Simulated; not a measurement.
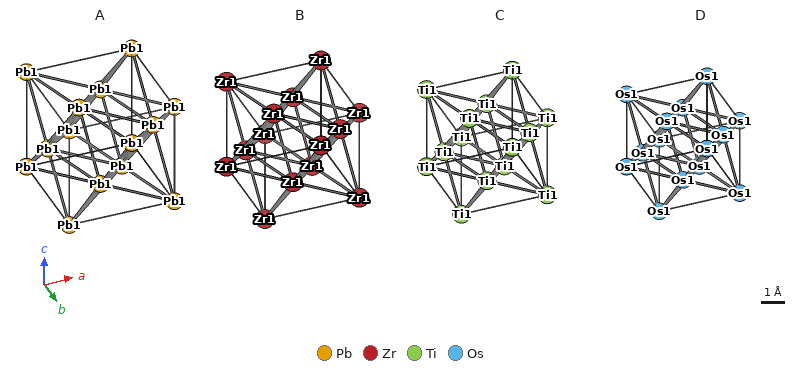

One structure type (space group Fm-3m for the parent) with different elements on its sites, each relaxed in cell and atoms to zero pressure (within 0.1 GPa). Style: ball-and-stick. Shown: the conventional cell (4 times the calculation's cell), from a free direction. Lengths and directions refer to the drawn axes.

Level of theory: DFT PBE, scalar-relativistic, plane waves, PAW. Set-up: plane-wave cutoff 420 eV; occupations gaussian; smearing width 0.1 eV; no spin polarisation. The k-mesh is chosen for each cell (14×14×14, 16×16×16, 18×18×18).

**Give the formulas, and rank the crystals by volume per atom, smallest first.**

D = Os (14.3 Å³), C = Ti (17.4 Å³), B = Zr (23.2 Å³), A = Pb (32.0 Å³).

Timing: 4 of the runs behind this (PBE cell relaxation) took 8.5 to 22 s of wall time each, on one thread of Arm Neoverse N1. The hosts were shared with other jobs. The program was a development build.
